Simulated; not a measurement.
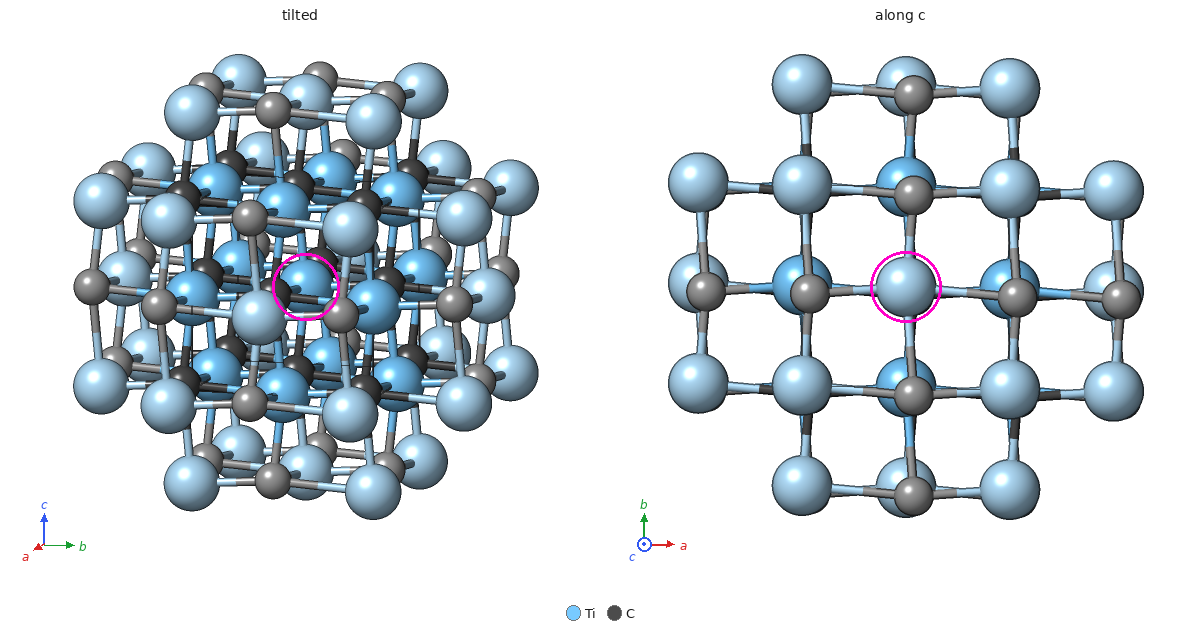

The crystal in a ball-and-stick representation, seen slightly off an axis and along the c axis. The outline marks the drawn cell (a repeat of the simulation cell). Atoms of adjacent cells appear where they bond to atoms in the box, in fainter colours.

Cell dimensions are a = 4.332 Å, b = 4.184 Å, c = 4.220 Å, α = 90.58°, β = 90.28°, γ = 91.10°.

Q: Which compound is drawn?

A: TiC. The cell holds 4 Ti, 4 C, counting shared atoms by their share.

Q: One atom is circled. What is it, and what surrounds it?

A: It is a titanium atom, bonded to six C in a distorted octahedral arrangement at about 1.9 to 2.3 Å.

Q: What lies around C?

A: Each C has six Ti in a distorted octahedral arrangement at about 1.9 to 2.3 Å.

Q: What extended units do the bonds make?

A: The bonds build a three-dimensional framework.

Provenance: a structure as deposited in the Crystallography Open Database. The cell was then strained or its atoms displaced on purpose. It went into a calculation with the program.

At this level of theory the cell isn't at rest (compressed, at 22 GPa and force components up to 2.2 eV/Å), so its distances can differ from those at equilibrium, the more so the softer the solid.

Time and hardware: the PBEsol single point behind this (2 atoms in its input) took 31 s of wall time on one thread (processor not recorded). The program was a development build.
